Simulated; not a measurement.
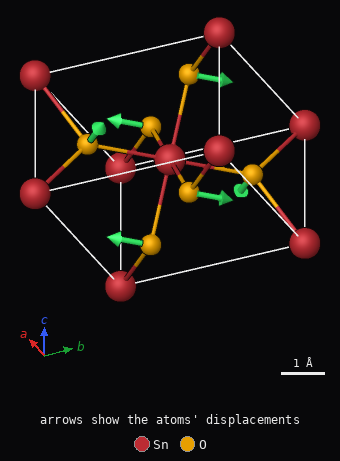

The lowest optical mode of crystalline SnO2, space group P4₂/mnm (No. 136), at the zone centre. The green arrows give the relative displacements of the atoms. A ball-and-stick model of the cell of the calculation, seen from a free direction.

Level of theory: DFT r2SCAN, scalar-relativistic, plane waves, PAW.

The input:
```yaml
crystal:
  lattice:
    - [4.7598180892, 0.0, 0.0]
    - [0.0, 4.7600576342, 0.0]
    - [0.0, 0.0, 3.2007107587]
  atoms:
    - { symbol: Sn, position: [0.5, 0.5, 0.5] }
    - { symbol: Sn, position: [0.0, 0.0, 0.0] }
    - { symbol: O, position: [0.3058623552, 0.3059582282, 0.0] }
    - { symbol: O, position: [0.8058623552, 0.1940417718, 0.5] }
    - { symbol: O, position: [0.1941376448, 0.8059582282, 0.5] }
    - { symbol: O, position: [0.6941376448, 0.6940417718, 0.0] }
basis:
  ecutwfc: 500
kpoints:
  mp_grid: { grid: [6, 6, 8] }
hamiltonian:
  xc: r2scan
scf:
  occupations: { method: gaussian, width: 0.05 }
output:
  eigenvalues: true
phonons:
  method: fd
  supercell: [1, 1, 1]
  amplitude: 0.02
  eigenvectors: true
  dielectric: false
```

Command:
```bash
dft run input.yaml --threads 2 --pin off --max-ram 5120MiB --backend cpu --events-out ev --progress --plain --runs-dir out
```

Frequencies are those without the non-analytic (LO–TO) term.

Question: Is the structure stable against all modes at this point?

Answer: Yes: this softest mode has a real frequency, and so have all others here. That speaks for this wave vector alone: the rest of the zone wasn't checked in this run. This is the B₁g mode at 14.8 meV, the lowest optical level, Raman-active by symmetry. The Sn atoms stay at rest; atoms of one kind move against one another, with no net shift of their sublattice; the O–Sn bond lengths don't change to first order, so for these it is a bending, tilting or sliding motion.

A run of the r2SCAN phonon calculation behind this took 2.7 min on 2 threads of AMD EPYC 7R43 (Zen 3), with a peak memory of 1 GiB. The host was shared, and the program was a development build.
